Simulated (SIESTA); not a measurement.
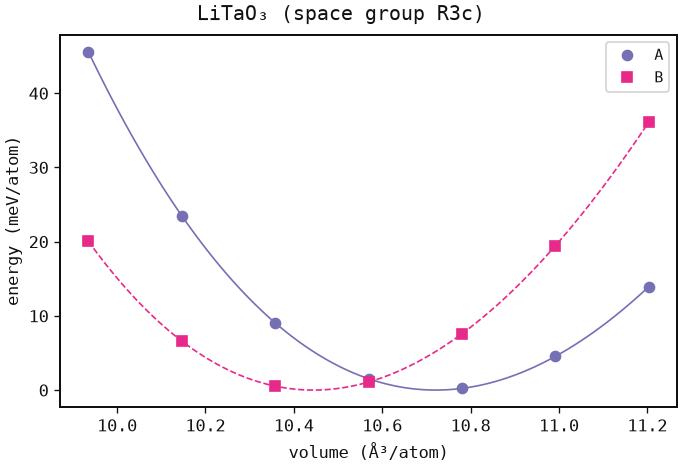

The figure shows the energy against volume, with one curve for each functional, for LiTaO₃ (space group R3c). The labels are replaced by letters. In alphabetical order the cases are: LDA; PBEsol.

Method: DFT in numerical atomic orbitals with pseudopotentials, no spin polarisation; energies at scaled volumes of the given cell, shape and fractions fixed, counted from the fit's minimum, third-order Birch-Murnaghan fit (SIESTA 5.4.2). All runs: no spin polarisation.

```csv
setting,value
k mesh,4×4×4
occupations,Fermi–Dirac
smearing width,0.05 eV
potentials,"PseudoDojo 0.4 standard, converted to PSML, two zetas on semicore shells"
```

Which letter stands for which functional?

Answer. A: PBEsol; B: LDA.

Limits of the calculation: mulliken charges of long orbitals; short basis over semicore shells; the atomic fractions, and in a volume scan the shape, are frozen while scaling, which makes layered, chain and framework solids too stiff.

Wall times with 10 atoms in the input: LDA single point (7 runs), 2.6 to 3.1 min each; PBEsol single point (7 runs), 2.8 to 3.2 min each; LDA equation of state, 20 min; PBEsol equation of state, 21 min. They ran on one thread of Arm Neoverse V1. This isn't a like-for-like benchmark. The hosts were shared, so the times are rough.
